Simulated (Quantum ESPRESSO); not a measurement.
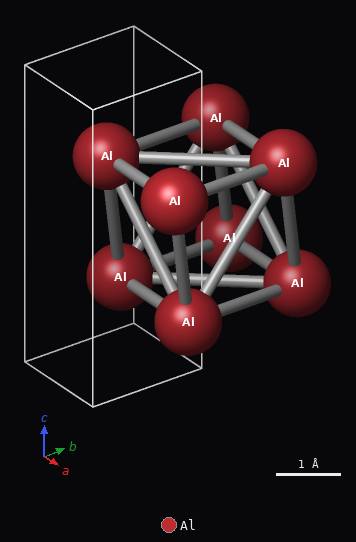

Fig. 1: The structure (ball-and-stick view of the cell of the calculation, repeated 2 × 2 × 1, seen slightly off an axis). An atom can appear more than once, as a periodic image. Near neighbours in the periodic cell (some may lie outside the picture): Al has 12 Al at 2.81 to 2.93 Å.

Run report: Al, single-point calculation

System: Al (P6₃/mmc, 2 atoms in the cell).
Method: Kohn-Sham DFT of a periodic cell, r2SCAN, SG15 PBE 1.2, no spin polarisation (Quantum ESPRESSO 7.5).

The structure derives from a Materials Project entry.

**Output**
```
This program is part of the open-source Quantum ESPRESSO suite
     for quantum simulation of materials; please cite
         "P. Giannozzi et al., J. Phys.:Condens. Matter 21 395502 (2009);
         "P. Giannozzi et al., J. Phys.:Condens. Matter 29 465901 (2017);
         "P. Giannozzi et al., J. Chem. Phys. 152 154105 (2020);
          URL
     in publications or presentations arising from this work. More details at

     IMPORTANT: XC functional enforced from input :
     Exchange-correlation= R2SCAN
                           (   0   0   0   0   0 497 498)
     Any further DFT definition will be discarded
     Please, verify this is what you really want

     K-points division:     npool     =       2
     Subspace diagonalization in iterative solution of the eigenvalue problem:
     a serial algorithm will be used

     G-vector sticks info
     --------------------
     sticks:   dense  smooth     PW     G-vecs:    dense   smooth      PW
     Sum         583     583    199                19797    19797    3719

     Using Slab Decomposition

     bravais-lattice index     =            0
     lattice parameter (alat)  =       5.3148  a.u.
     unit-cell volume          =     224.9813 (a.u.)^3
     number of atoms/cell      =            2
     number of atomic types    =            1
     number of electrons       =        22.00
     number of Kohn-Sham states=           18
     kinetic-energy cutoff     =      75.0000  Ry
     charge density cutoff     =     300.0000  Ry
     scf convergence threshold =      1.0E-08
     mixing beta               =       0.5000
     number of iterations used =            8  plain     mixing
     Exchange-correlation= R2SCAN
                           (   0   0   0   0   0 497 498)

     celldm(1)=   5.314770  celldm(2)=   0.000000  celldm(3)=   0.000000
     celldm(4)=   0.000000  celldm(5)=   0.000000  celldm(6)=   0.000000

     crystal axes: (cart. coord. in units of alat)
               a(1) = (   1.000000   0.000000   0.000000 )
               a(2) = (  -0.500000   0.866025   0.000000 )
               a(3) = (   0.000000   0.000000   1.730463 )

     reciprocal axes: (cart. coord. in units 2 pi/alat)
               b(1) = (  1.000000  0.577350 -0.000000 )
               b(2) = (  0.000000  1.154701  0.000000 )
               b(3) = (  0.000000 -0.000000  0.577880 )

     PseudoPot. # 1 for Al read from file:
     Al_ONCV_PBE-1.2.upf
     Pseudo is Norm-conserving, Zval = 11.0
     Generated using ONCVPSP code by D. R. Hamann
     Using radial grid of  602 points,  4 beta functions with:
                l(1) =   0
                l(2) =   0
                l(3) =   1
                l(4) =   1

     atomic species   valence    mass     pseudopotential
     Al               11.00    26.98150     Al( 1.00)

     No symmetry found

   Cartesian axes

     site n.     atom                  positions (alat units)
         1        Al     tau(   1) = (  -0.0000000   0.5773503   0.4326158  )
         2        Al     tau(   2) = (   0.5000000   0.2886751   1.2978473  )

     number of k points=   132  Fermi-Dirac smearing, width (Ry)=  0.0037

     Number of k-points >= 100: set verbosity='high' to print them.

     Dense  grid:    19797 G-vectors     FFT dimensions: (  36,  36,  60)

     WARNING: libxc functional with ID  497 depends
      on external parameters: check the user_guide of
      QE if you need to modify them or to check their
      default values.

     WARNING: libxc functional with ID  498 depends
      on external parameters: check the user_guide of
      QE if you need to modify them or to check their
      default values.

     Initial potential from superposition of free atoms

     starting charge      21.8370, renormalised to      22.0000
     Starting wfcs are random

     Self-consistent Calculation

     iteration #  1     ecut=    75.00 Ry     beta= 0.50
     Davidson diagonalization with overlap
     ethr =  1.00E-02,  avg # of iterations =  8.2

     total energy              =    -276.91440303 Ry
     estimated scf accuracy    <      67.83832907 Ry

     iteration #  2     ecut=    75.00 Ry     beta= 0.50
     Davidson diagonalization with overlap
     ethr =  1.00E-02,  avg # of iterations =  1.0

     total energy              =    -276.96906391 Ry
     estimated scf accuracy    <      15.47525652 Ry

     iteration #  3     ecut=    75.00 Ry     beta= 0.50
     Davidson diagonalization with overlap
     ethr =  1.00E-02,  avg # of iterations =  1.0

     total energy              =    -276.97533774 Ry
     estimated scf accuracy    <       0.02728889 Ry

     iteration #  4     ecut=    75.00 Ry     beta= 0.50
     Davidson diagonalization with overlap
     ethr =  1.24E-04,  avg # of iterations =  1.9

     total energy              =    -276.97545392 Ry
     estimated scf accuracy    <       0.00205137 Ry

     iteration #  5     ecut=    75.00 Ry     beta= 0.50
     Davidson diagonalization with overlap
     ethr =  9.32E-06,  avg # of iterations =  3.4

     total energy              =    -276.97546753 Ry
     estimated scf accuracy    <       0.00003236 Ry

     iteration #  6     ecut=    75.00 Ry     beta= 0.50
     Davidson diagonalization with overlap
     ethr =  1.47E-07,  avg # of iterations =  2.1

     total energy              =    -276.97546841 Ry
     estimated scf accuracy    <       0.00000119 Ry

     iteration #  7     ecut=    75.00 Ry     beta= 0.50
     Davidson diagonalization with overlap
     ethr =  5.40E-09,  avg # of iterations =  1.6

     total energy              =    -276.97546857 Ry
     estimated scf accuracy    <       0.00000037 Ry

     iteration #  8     ecut=    75.00 Ry     beta= 0.50
     Davidson diagonalization with overlap
     ethr =  1.70E-09,  avg # of iterations =  1.0

     total energy              =    -276.97546858 Ry
     estimated scf accuracy    <       0.00000004 Ry

     iteration #  9     ecut=    75.00 Ry     beta= 0.50
     Davidson diagonalization with overlap
     ethr =  1.79E-10,  avg # of iterations =  1.0

     total energy              =    -276.97546858 Ry
     estimated scf accuracy    <       0.00000002 Ry

     iteration # 10     ecut=    75.00 Ry     beta= 0.50
     Davidson diagonalization with overlap
     ethr =  6.98E-11,  avg # of iterations =  1.0

     End of self-consistent calculation

     Number of k-points >= 100: set verbosity='high' to print the bands.

     the Fermi energy is    10.8569 ev

!    total energy              =    -276.97546858 Ry
     estimated scf accuracy    <          1.3E-10 Ry
     smearing contrib. (-TS)   =      -0.00083268 Ry
     internal energy E=F+TS    =    -276.97463589 Ry

     The total energy is F=E-TS. E is the sum of the following terms:
     one-electron contribution =    -169.93218299 Ry
     hartree contribution      =      69.14431052 Ry
     xc contribution           =     -31.46808160 Ry
     ewald contribution        =    -144.71868182 Ry

     convergence has been achieved in  10 iterations

     Forces acting on atoms (cartesian axes, Ry/au):

     atom    1 type  1   force =     0.00000001   -0.00000001    0.00000038
     atom    2 type  1   force =    -0.00000001    0.00000001   -0.00000038

     Total force =     0.000001     Total SCF correction =     0.000022
     SCF correction compared to forces is large: reduce conv_thr to get better values

     Computing stress (Cartesian axis) and pressure

          total   stress  (Ry/bohr**3)                   (kbar)     P=      -22.40
  -0.00020495  -0.00000000  -0.00000000          -30.15       -0.00       -0.00
  -0.00000000  -0.00020495  -0.00000000           -0.00      -30.15       -0.00
  -0.00000000  -0.00000000  -0.00004682           -0.00       -0.00       -6.89

=------------------------------------------------------------------------------=
   JOB DONE.
=------------------------------------------------------------------------------=
```

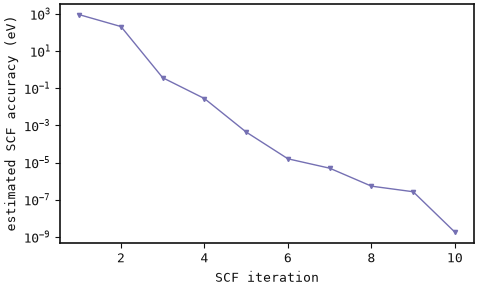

Fig. 2: Convergence of the self-consistent field: estimated SCF accuracy against the iteration. The field takes 10 iterations in all.

This output came from the following input.

**The input**
```
&CONTROL
  calculation = 'scf'
  prefix = 'pwscf'
  outdir = './tmp'
  pseudo_dir = './pseudo'
  tprnfor = .true.
  tstress = .true.
  disk_io = 'nowf'
/
&SYSTEM
  ibrav = 0
  nat = 2
  ntyp = 1
  ecutwfc = 75
  nbnd = 18
  input_dft = 'r2scan'
  occupations = 'smearing'
  smearing = 'fd'
  degauss = 0.00367493
  nosym = .true.
  nr1 = 36
  nr2 = 36
  nr3 = 60
/
&ELECTRONS
  conv_thr = 1d-08
  electron_maxstep = 120
  mixing_beta = 0.5
/
ATOMIC_SPECIES
Al    26.9815 Al_ONCV_PBE-1.2.upf
CELL_PARAMETERS angstrom
   2.8124553515    0.0000000000    0.0000000000
  -1.4062276757    2.4356577814    0.0000000000
   0.0000000000    0.0000000000    4.8668500000
ATOMIC_POSITIONS crystal
Al     0.3333333333    0.6666666667    0.2500000000
Al     0.6666666667    0.3333333333    0.7500000000
K_POINTS automatic
8 8 4 0 0 0
```

Launched with:
```bash
OMP_NUM_THREADS=1 mpirun -n 2 pw.x -nk 2 -in pw.in > pw.out
```

**Key numbers**

```tsv
quantity	value
outcome	converged
space group (tolerance 0.01 Å)	P6₃/mmc (194)
electrons treated	22
free energy	−3768.4432 eV
Fermi energy	10.857 eV
gap on the k-point mesh	none (metallic)
pressure	−2.24 GPa
largest force (length of the vector)	under 0.001 eV/Å
hardware	2 threads of Arm Neoverse V1, 24 GiB of memory available, shared host
wall time	3.3 min (CPU time 6.6 min)
peak memory	0.24 GiB
```

Further notes kept with the run: potentials made for another functional. Notes on the run: SCF correction compared to forces is large. Points of doubt noted for this run: coarse mesh; potentials made for another functional.
